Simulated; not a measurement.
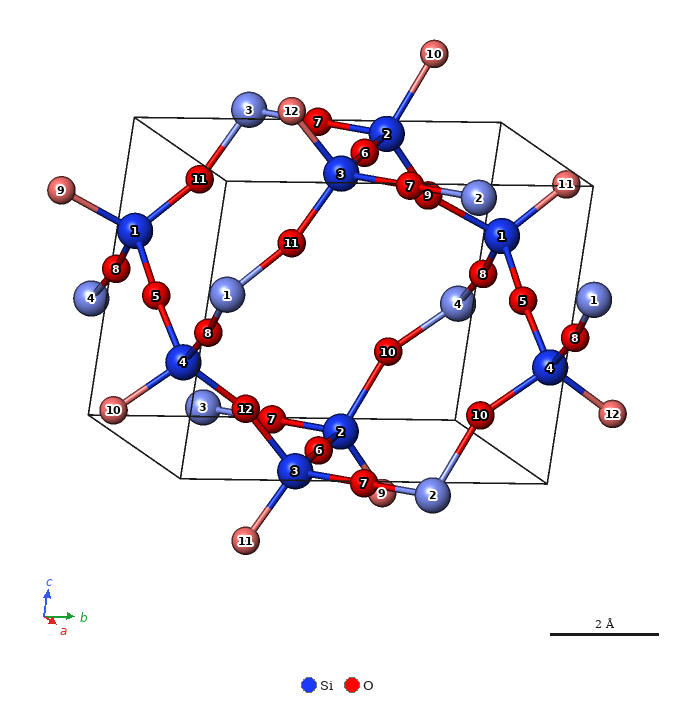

*The structure (ball-and-stick view of the cell of the calculation, set on other vectors, seen slightly off an axis; neighbours outside the cell are drawn fainter; atoms are numbered from 1 in the order of the input). An atom can appear more than once, as a periodic image.*

SiO2: single-point calculation

- system: SiO2 (P1, 12 atoms in the cell)
- method: DFT r2SCAN, scalar-relativistic, plane waves, PAW, no spin polarisation

The structure derives from a Materials Project entry. It belongs to a series of runs on one base structure; here: all atoms moved at random, sigma 0.05 A a component. Figures and captions count atoms from 1; the log counts them from 0 in places.

### Input file
```yaml
crystal:
  lattice:
    - [-4.4693744134, 4.4693744134, 2.6157361016]
    - [4.4693744134, -4.4693744134, 2.6157361016]
    - [4.4693744134, 4.4693744134, -2.6157361016]
  atoms:
    - { symbol: Si, position: [0.1757041895, 0.1741770259, 0.3439330899] }
    - { symbol: Si, position: [0.8230888121, 0.1791992902, 0.0061114977] }
    - { symbol: Si, position: [0.1891257261, 0.8337746714, 0.0040251715] }
    - { symbol: Si, position: [0.8243751414, 0.8135588726, 0.648423581] }
    - { symbol: O, position: [0.5047555149, 0.5122981293, 0.4888473841] }
    - { symbol: O, position: [0.0047681914, 0.5028341113, 0.0025669496] }
    - { symbol: O, position: [0.5037530284, 0.0029470847, 0.0055689714] }
    - { symbol: O, position: [0.0249850227, 0.0145425011, 0.5055979763] }
    - { symbol: O, position: [-0.0207111918, 0.2033176036, 0.2052974242] }
    - { symbol: O, position: [0.7750931006, -0.0195721646, 0.7773977756] }
    - { symbol: O, position: [0.1915250125, -0.016752852, 0.2080857572] }
    - { symbol: O, position: [0.0035374521, 0.7996757266, 0.8041444215] }
basis:
  ecutwfc: 500
kpoints:
  mp_grid: { grid: [6, 6, 6] }
hamiltonian:
  xc: r2scan
scf:
  occupations: { method: gaussian, width: 0.05 }
output:
  forces: true
  stress: true
  eigenvalues: true
```

Command:
```bash
dft run input.yaml --threads 2 --pin off --max-ram 5120MiB --backend cpu --events-out ev --progress --plain --runs-dir out
```

### Log
```
Engine: dft, aarch64-unknown-linux-gnu
Pseudopotentials: kind: paw
Pseudopotential: Si, paw, valence charge 4, recommended cutoff 500 eV (meta_gga), Si.paw
Pseudopotential: O, paw, valence charge 6, recommended cutoff 500 eV (meta_gga), O.paw
Functional definition: r2SCAN
  parameter k0 = 0.174
  parameter k1 = 0.065
  parameter a1 = 4.9479
  exchange = r2scan_x(k0 = k0, k1 = k1, a1 = a1)
  correlation = r2scan_c
Crystal: 12 atoms, lattice volume = 209.001 Å³
Basis set: ecut = 500 eV, 5317 PW (Γ), exchange–correlation on 200×200×200 points (64 copies of the dense FFT grid, shifted against one another)
Bands: 44, of which v1, the nominal top of the filled ones, is band 32 counted from 1 (31 counted from 0)
Symmetry: 1 space group operations
Space group: P1 (ITA 1), of the structure as read, at distance tolerance 5.9e-5 Å
k-points: 112 of 216 (time reversal used)
Non-local potential: Si, projectors of the file, l = 0: 2, l = 1: 2, l = 2: 2
Non-local potential: O, projectors of the file, l = 0: 2, l = 1: 2, l = 2: 1
PAW form: soft (Blöchl's): semilocal exchange-correlation on the pseudo side does not see the compensation charge
PAW frozen core: Si, regenerated for the run's functional (the file was generated under x = pbe(κ = 0.804, μ = 0.2195149727645171), c = pbe(β = 0.06672455060314922))
PAW frozen core: O, regenerated for the run's functional (the file was generated under x = pbe(κ = 0.804, μ = 0.2195149727645171), c = pbe(β = 0.06672455060314922))
PAW one-centre angular grid: Si, 302 points (default); XC on 160 Gauss nodes
PAW one-centre angular grid: O, 302 points (default); XC on 160 Gauss nodes
Initial density: superposition of atomic densities (neutral atoms: chi_scale 0, normalization atom), corrected by the library's trained network
Initial wavefunctions: pseudopotential atomic-orbital guess
Functional: x = r2scan, c = r2scan; τ floored in thin density (d = 2e-4 eV/Å³)
SCF iter   1: F=—  HF=-7118.885832 eV  |F-HF|=—  |Δ(HF+E_count)|=         —  Δρ=5.94e-3  dr2=7.07e-2  dr2_τ=1.08e0  ethr=1.77e-3  ⟨swp⟩=6.9  Hψ=26460  notcnv=0  defer=138
preconditioner: auto → Resta (q_TF=auto, 2.240 Å⁻¹)  ε∞=2.4  [insulator: Δε(μ)=5.783 eV  Ē_g=17.578 eV  σ=0.050 eV  W_gap=1.00  n_scr=44 (ndim 8)  ℏωp=20.5 eV  f_vac=0.340  D(μ)=0.00/eV (n_scr^D=0)  ε∞_Penn≈2.4]
SCF iter   2: F=—  HF=-7119.222041 eV  |F-HF|=—  |Δ(HF+E_count)|=   3.36e-1  Δρ=3.94e-3  dr2=1.98e-2  dr2_τ=1.69e-3  ethr=1.11e-4  ⟨swp⟩=3.0  Hψ=10594  notcnv=0  defer=640
SCF iter   3: F=—  HF=-7119.221069 eV  |F-HF|=—  |Δ(HF+E_count)|=   9.72e-4  Δρ=5.38e-4  dr2=5.47e-4  dr2_τ=2.19e-4  ethr=3.10e-5  ⟨swp⟩=2.0  Hψ=7680  notcnv=0  defer=304
automatic band count: iteration 3 solves 41 bands in place of 44: the levels show a gap, and the empty bands left out lie too high to hold charge; the band table lists the bands solved (type scf.n_extra_bands for more)
SCF iter   4: F=—  HF=-7119.221218 eV  |F-HF|=—  |Δ(HF+E_count)|=   1.49e-4  Δρ=2.42e-4  dr2=7.84e-5  dr2_τ=1.22e-5  ethr=8.54e-7  ⟨swp⟩=2.0  Hψ=7687  notcnv=0  defer=304
SCF iter   5: F=—  HF=-7119.221396 eV  |F-HF|=—  |Δ(HF+E_count)|=   1.78e-4  Δρ=6.37e-5  dr2=5.91e-6  dr2_τ=7.58e-7  ethr=1.23e-7  ⟨swp⟩=2.0  Hψ=7203  notcnv=0  defer=304
SCF iter   6: F=—  HF=-7119.221415 eV  |F-HF|=—  |Δ(HF+E_count)|=   1.89e-5  Δρ=2.07e-5  dr2=1.19e-6  dr2_τ=4.69e-8  ethr=9.24e-9  ⟨swp⟩=2.0  Hψ=7031  notcnv=0  defer=304
SCF iter   7: F=—  HF=-7119.221417 eV  |F-HF|=—  |Δ(HF+E_count)|=   2.35e-6  Δρ=9.96e-6  dr2=1.73e-7  dr2_τ=1.77e-8  ethr=1.86e-9  ⟨swp⟩=2.0  Hψ=7696  notcnv=0  defer=304
SCF iter   8: F=-7119.221418 eV  HF=-7119.221418 eV  |F-HF|=1.28e-8  |Δ(HF+E_count)|=   2.17e-7  Δρ=4.77e-6  dr2=4.31e-8  dr2_τ=2.36e-9  ethr=1.56e-10  ⟨swp⟩=11.7  Hψ=23885  notcnv=0
SCF 1 converged in 8 iterations: F = -7119.221418 eV  dr2 = 4.31e-8
  greatest PAW one-centre occupation: 0.873 electrons in one spin orbital (limit 2), on the O atom at site 8 (counted from 0), in its partial waves of l = 0
SCF converged after 8 iterations
Free energy (F): -7119.221418 eV
Harris-Foulkes:  -7119.221418 eV  (|F-HF|=1.28e-8)
Internal energy: -7119.221418 eV  (E = F + TS)
E sigma→0 (E₀):  -7119.221418 eV
Fermi energy:    2.679243 eV
--- Per-component energies (eV) ---
  E_band       = -497.868527
  E_kinetic    = 1622.582117
  E_local      = -5497.388645  (includes V_loc(G=0)·N_el)
  E_nonlocal   = 472.678361
  E_hartree    = 2107.812882
  E_xc         = -799.450405
  E_vxc        = -1058.647143  (∫ρ·V_xc dr)
  E_paw        = -3368.848841  (= ΣΔE_a)
  E_vpaw       = -319.766059  (= ΣTr[D̂ρ^β])
  E_aug_tail   = 0.008684  (compensation charges beyond the density's cutoff)
  E_vtau       = 67.030861  (kinetic-family band-sum trace: ∫τ·v_τ [+ j·A + Jᵃ·Aᵃ] dr)
  E_ewald      = -1656.054312
  E_core_change = -0.561259  (= ΣΔE_core)
  E_smearing   = -0.000000  (= −TS)
  E_closure    = 0.000000  (closes the sum)
  Σ components = -7119.221418   (vs F -7119.221418, Δ=0.00e0)
--- Forces (eV/Å), atoms counted from 1 ---
  atom   1  Si     2.95281140    -0.03676166     0.04930847
  atom   2  Si    -3.60590039    -3.93915894     1.18851426
  atom   3  Si    -0.43992759     0.37480809    -2.37584479
  atom   4  Si     0.16682728    -2.43997512     2.50981976
  atom   5  O     -1.65917866    -0.70915768    -1.61491311
  atom   6  O     -0.00178762    -0.30695070     0.42044287
  atom   7  O      0.12148475    -0.37898766     0.14340573
  atom   8  O      0.55402990     0.56396372    -1.36824574
  atom   9  O     -0.17786917     5.81389294     0.18857492
  atom  10  O      3.57867956     0.61191392     0.20020741
  atom  11  O     -0.66692991     0.06031822     0.64791028
  atom  12  O     -0.82228126     0.38605815     0.01082972
  max |Σ_I F_I| component: 4.17e-5 eV/Å
--- Stress (GPa, compression-positive) ---
       -0.225269      -0.251825      -0.696141
       -0.251825       4.627931       1.897804
       -0.696143       1.897804      -1.458222
  P = ⅓ Tr σ = 0.9815 GPa (9.815 kbar)
--- Band table (eV; the first three rows and the last of 112) ---
  k-point 0: bands = ["-21.0912", "-20.0952", "-19.9103", "-19.7155", "-19.2351", "-18.8891", "-18.4163", "-18.3035", "-9.7134", "-9.2979", "-8.0907", "-6.6061", "-6.4754", "-6.3651", "-5.6949", "-5.6380", "-4.0514", "-3.3443", "-3.3077", "-3.0922", "-2.8841", "-2.7435", "-2.5673", "-2.4681", "-2.1103", "-2.0165", "-1.9096", "-1.5572", "-1.0934", "-1.0005", "-0.4437", "-0.2014", "5.5367", "8.4487", "9.0055", "9.2707", "9.5969", "9.7496", "9.7915", "10.4266", "10.7593"]
  k-point 1: bands = ["-21.0695", "-20.1606", "-19.9420", "-19.6524", "-19.2230", "-18.8910", "-18.4137", "-18.2994", "-9.7226", "-9.3956", "-7.9292", "-6.6021", "-6.4925", "-6.3615", "-5.7082", "-5.6647", "-4.0385", "-3.3320", "-3.2852", "-3.0957", "-2.9339", "-2.6984", "-2.5960", "-2.5328", "-2.1929", "-2.0280", "-1.9109", "-1.4798", "-1.0114", "-0.9542", "-0.4905", "-0.2351", "5.7006", "8.2863", "8.9107", "9.3418", "9.5454", "9.7630", "9.8773", "10.3913", "10.7293"]
  k-point 2: bands = ["-21.0189", "-20.2912", "-19.9585", "-19.5822", "-19.1974", "-18.8949", "-18.4084", "-18.2906", "-9.7685", "-9.5153", "-7.6347", "-6.6424", "-6.5065", "-6.3381", "-5.7513", "-5.7084", "-4.0058", "-3.3152", "-3.2253", "-3.1217", "-2.9529", "-2.7244", "-2.6789", "-2.6206", "-2.2602", "-2.0802", "-1.9372", "-1.2593", "-0.9579", "-0.8032", "-0.6205", "-0.2995", "6.1489", "7.6850", "8.9341", "9.4547", "9.5738", "9.8310", "10.0044", "10.2963", "10.4234"]
  k-point 111: bands = ["-20.8244", "-20.4783", "-20.2205", "-19.3959", "-19.1661", "-18.8755", "-18.3860", "-18.2600", "-10.5760", "-8.3243", "-7.4803", "-7.1694", "-6.4667", "-6.3659", "-5.8404", "-5.6184", "-4.0126", "-3.5391", "-3.3191", "-3.2185", "-2.9954", "-2.7369", "-2.6534", "-2.5603", "-2.1574", "-1.9725", "-1.8970", "-1.3360", "-1.2274", "-0.5851", "-0.4570", "-0.1782", "7.4937", "7.8142", "7.9153", "8.2803", "9.0100", "9.3774", "9.6367", "10.2345", "10.2868"]
```

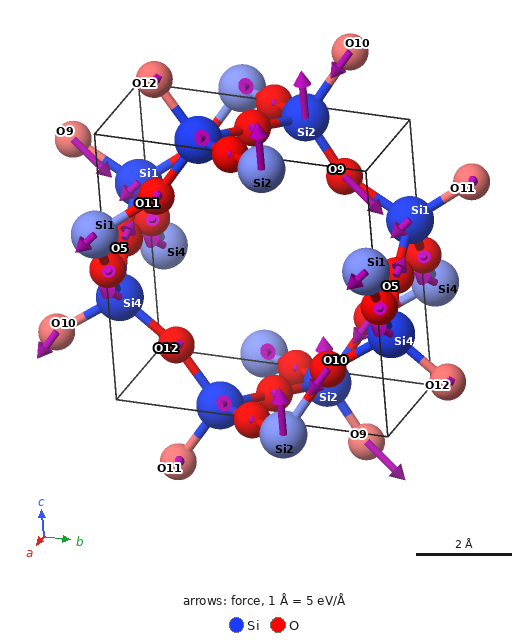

*Forces on the atoms as pink arrows (ball-and-stick view of the cell of the calculation, set on other vectors, seen slightly off an axis; neighbours outside the cell are drawn fainter; atoms are numbered from 1 in the order of the input).*

The largest act on O9 (5.82 eV/Å); Si2 (5.47 eV/Å); O10 (3.64 eV/Å); Si4 (3.50 eV/Å), among others. The geometry is not a stationary point of this energy.

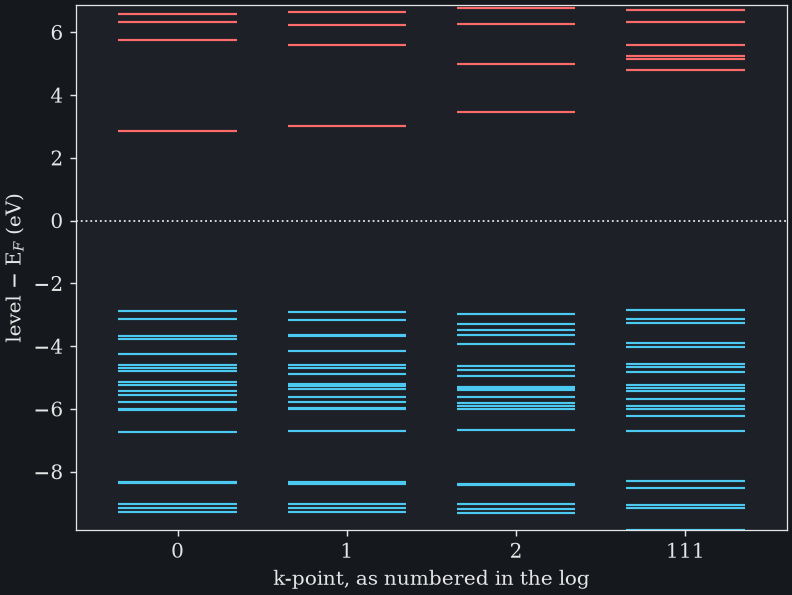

*Kohn–Sham levels near the Fermi level (dotted) at the few k-points that the log prints; levels within 0.02 eV of each other stand side by side.*

Among these points the highest filled and lowest empty levels are 5.71 eV apart, which is the gap on the mesh.

### Summary

| quantity | value |
| --- | --- |
| outcome | converged |
| space group (tolerance 0.01 Å) | P1 (1) |
| electrons treated | 64 |
| free energy | −7119.2214 eV |
| Fermi energy | 2.679 eV |
| gap on the k-point mesh | 5.71 eV |
| pressure | 0.98 GPa |
| largest force (length of the vector) | 5.820 eV/Å |
| hardware | 2 threads of Arm Neoverse V1, 24 GiB of memory available, shared host |
| wall time | 1.7 min (CPU time 3.4 min) |
| peak memory | 1.4 GiB |
